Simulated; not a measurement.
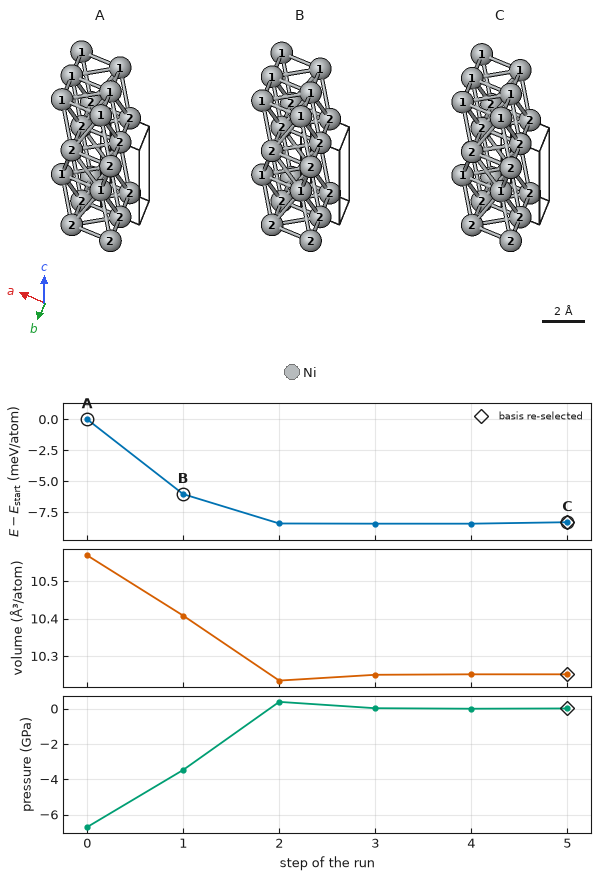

Frames of a relaxation of solid Ni (set up in P6_3/mmc), marked on the history of the run. Style: ball-and-stick. Shown: the cell of the calculation, repeated 2 × 3 × 2 with one cell outlined, from a free direction.

The run lets cell and atoms move.

All numbers below come from Kohn-Sham DFT of a periodic cell, PBEsol with D4, built-in PAW.

Input file:
```yaml
crystal:
  lattice:
    - [2.4480228978, 0.0, 0.0]
    - [-1.2240114489, 2.1200500186, 0.0]
    - [0.0, 0.0, 4.07280757]
  atoms:
    - { symbol: Ni, position: [0.6666666667, 0.3333333333, 0.75], spin: 1.0 }
    - { symbol: Ni, position: [0.3333333333, 0.6666666667, 0.25], spin: 1.0 }
hamiltonian:
  xc: pbesol
  pseudopotentials: { kind: paw }
  dispersion: d4
magnetization:
  spin_polarized: true
kpoints:
  mp_grid: { grid: [12, 12, 7] }
scf:
  occupations: { method: fermi_dirac, width: 0.05 }
output:
  forces: true
  stress: true
  eigenvalues: true
relax:
  f_tol: 0.01
  max_steps: 40
  cell: { stress_tol: 0.05 }
```

Run as
```bash
dft run input.yaml --threads 2 --pin off --max-ram 5632MiB --backend cpu --events-out ev --progress --plain --runs-dir out
```

> Describe the path.

No atom moves by more than 0.005 Å relative to the cell. The volume changes by −3.0 %, with a = b 2.448 → 2.436 Å (−0.5 %), c 4.073 → 3.989 Å (−2.1 %). Near-neighbour distances that change, for instance: Ni1–Ni2 2.479 → 2.440 Å, Ni1–Ni1 2.448 → 2.436 Å. The space group stays P6_3/mmc (No. 194). The energy falls by 8.3 meV per atom in 4 accepted moves (5 points after the start). All forces vanish by symmetry, so only the cell relaxes. Pressure: −6.71 GPa at the start and 0.01 GPa at the end. At 1 point the geometry stayed and the basis and grid were re-selected for the new cell (energy shift of 0.1 meV per atom at most each time). Cost: 16 s on 2 threads of Intel(R) Xeon(R) Platinum 8259CL CPU @ 2.50GHz (Skylake/Cascade Lake) (shared host), peak memory 0.41 GiB. Energy changes below include the shifts from bases selected anew. From step 0 to 1: volume −1.5 %, energy −6.0 meV per atom. From step 1 to 5: volume −1.5 %, energy −2.3 meV per atom.

| step | E − E(0), meV/atom | pressure, GPa | volume, Å³/atom | note |
| --- | --- | --- | --- | --- |
| 0 | 0.00 | -6.71 | 10.569 |  |
| 1 | -6.03 | -3.47 | 10.408 |  |
| 2 | -8.40 | 0.39 | 10.235 |  |
| 3 | -8.42 | 0.03 | 10.250 |  |
| 4 | -8.42 | 0.00 | 10.251 |  |
| 5 | -8.30 | 0.01 | 10.251 | same geometry, new basis |

Limits of the set-up: only the magnetic order of this start and cell was tried (total moment 1.3 μB per cell).
